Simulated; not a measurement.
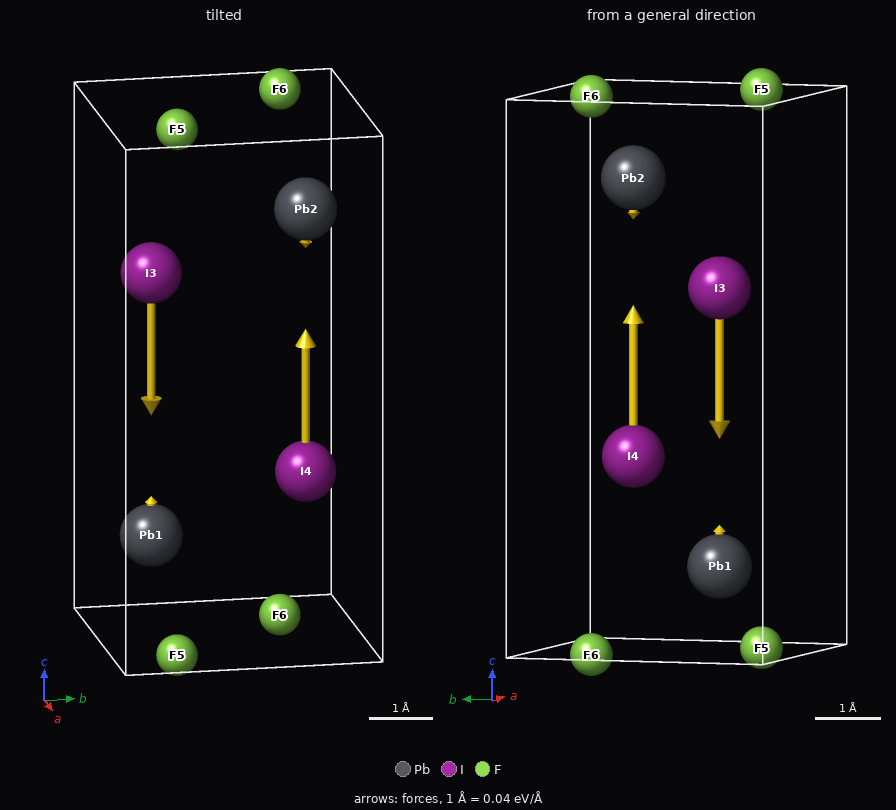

View slightly off an axis and from a general direction, drawn as a spheres-only model. Lines trace the edges of the simulation cell. The arrows are the computed forces on the atoms.

System: PbIF. The numbers come from DFT, PAW plane waves, r2SCAN, using cutoff 500 eV, a 6×6×3 grid in reciprocal space, Fermi-Dirac smearing of 0.1 eV, no spin polarisation.

Judging by the arrows, is the geometry relaxed?

No. The atoms still feel forces of up to about 0.076 eV/Å, above a usual threshold of 0.01 to 0.03 eV/Å.

Where does the largest force act?

I3 and I4, about 0.076 eV/Å.

This is a measured structure from the Crystallography Open Database, scaled to 97.0 % of the listed volume, not relaxed. It went into a calculation with the program.

Cost: the run behind this (6 atoms in its input) took 41 s of wall time on one thread (processor not recorded). The program was a development build.
